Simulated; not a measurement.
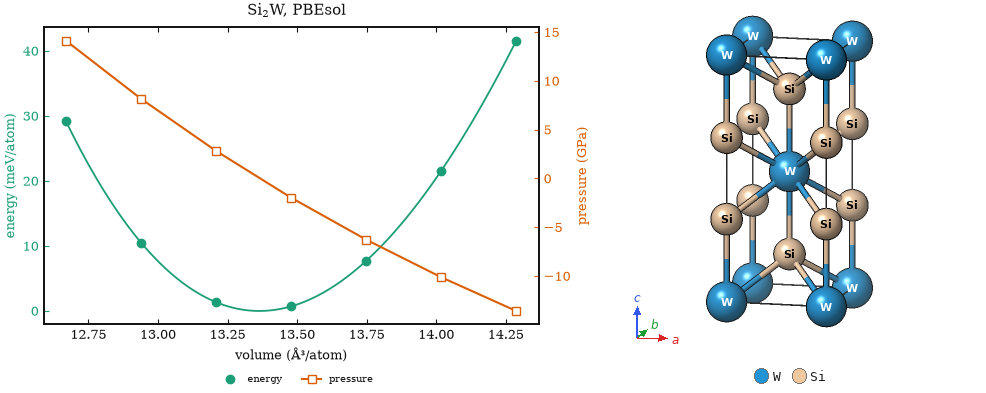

Plotted: energy and pressure against volume for Si₂W, space group I4/mmm (No. 139). The conventional cell is drawn beside the plot.

Cell as given: a = 4.527 Å, b = 4.527 Å, c = 4.527 Å, α = 138.42°, β = 138.42°, γ = 60.27°; 3 atoms.

Method: plane-wave DFT, no spin polarisation; energies at scaled volumes of the given cell, shape and fractions fixed, counted from the fit's minimum, third-order Birch-Murnaghan fit. Level: PBEsol.

- k mesh: 12×12×12
- occupations: Fermi–Dirac
- smearing width: 0.05 eV
- potentials: built-in PAW
- wave cutoff: 420 eV
- density cutoff: 1680 eV

### Give the fitted equation-of-state parameters.

A third-order Birch–Murnaghan fit gives V0 = 13.36 Å³/atom, B0 = 235 GPa and B′ = 4.4.

### What does the pressure do across the range?

It falls from 14.11 GPa at volume 12.67 Å³/atom to −13.58 GPa at 14.29 Å³/atom, and changes sign near 13.37 Å³/atom.

Caveats: the atomic fractions, and in a volume scan the shape, are frozen while scaling, which makes layered, chain and framework solids too stiff.

Timing: a run of the PBEsol equation of state behind this (3 atoms in its input) took 28 s of wall time on 2 threads of Intel Xeon at 2.7 GHz. The host was shared with other jobs. The program was a development build.
